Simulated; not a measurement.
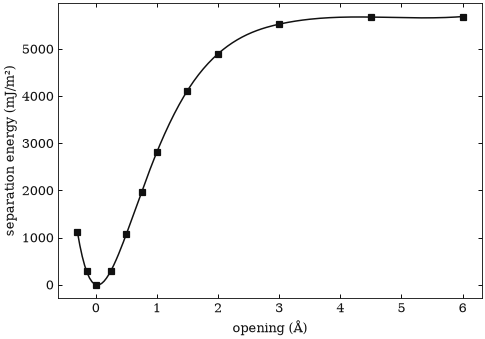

The picture above shows the separation energy against opening for Mo, space group Im-3m (No. 229).

Structure:
```yaml
crystal:
  lattice:
    - [-1.57100, 1.57100, -1.57100]
    - [-1.57100, -1.57100, 1.57100]
    - [0.00000, 6.28400, 6.28400]
  atoms:
    - { symbol: Mo, position: [0.00000, 0.00000, 0.87500] }
    - { symbol: Mo, position: [0.50000, 0.50000, 0.12500] }
    - { symbol: Mo, position: [0.00000, 0.00000, 0.37500] }
    - { symbol: Mo, position: [0.50000, 0.50000, 0.62500] }
```

Calculation: rigid opening of a crystal across a plane by lengthening cell vector c along the normal, one cut a cell, unrelaxed, by plane-wave density functional theory with PAW datasets, free energies less that of the undisturbed cell; scalar-relativistic. Level: PBE, no spin polarisation.

wave cutoff 420 eV; k mesh 18×18×6; occupations Gaussian; smearing width 0.15 eV; k shift (0, 0, 0) (mesh steps); start as given; height of the cut 0 (fraction of cell vector c).

From this curve and the settings, what does the calculation give for the traction at the same points?

The traction goes from −79 GPa at opening −0.30 Å to 0 GPa at 6.00 Å, not monotonically, with a high of 36 GPa at 0.75 Å.

```
opening (Å)  traction (GPa)
      -0.30             -79
      -0.15             -35
       0.00              -5
       0.25              24
       0.50              35
       0.75              36
       1.00              32
       1.50              20
       2.00              11
       3.00               3
       4.50               0
       6.00               0
```

Note: reference crystal is not relaxed.

Timing: 12 of the runs behind this (PBE single point; inputs of 4 atoms) took 21 to 46 s of wall time each (median 27 s), on 2 threads of Arm Neoverse V1. Launch command: `dft run input.yaml --threads 2 --pin off --max-ram 5120MiB --backend cpu --events-out ev --progress --plain --runs-dir out`. The hosts were shared with other jobs. The program was a development build.
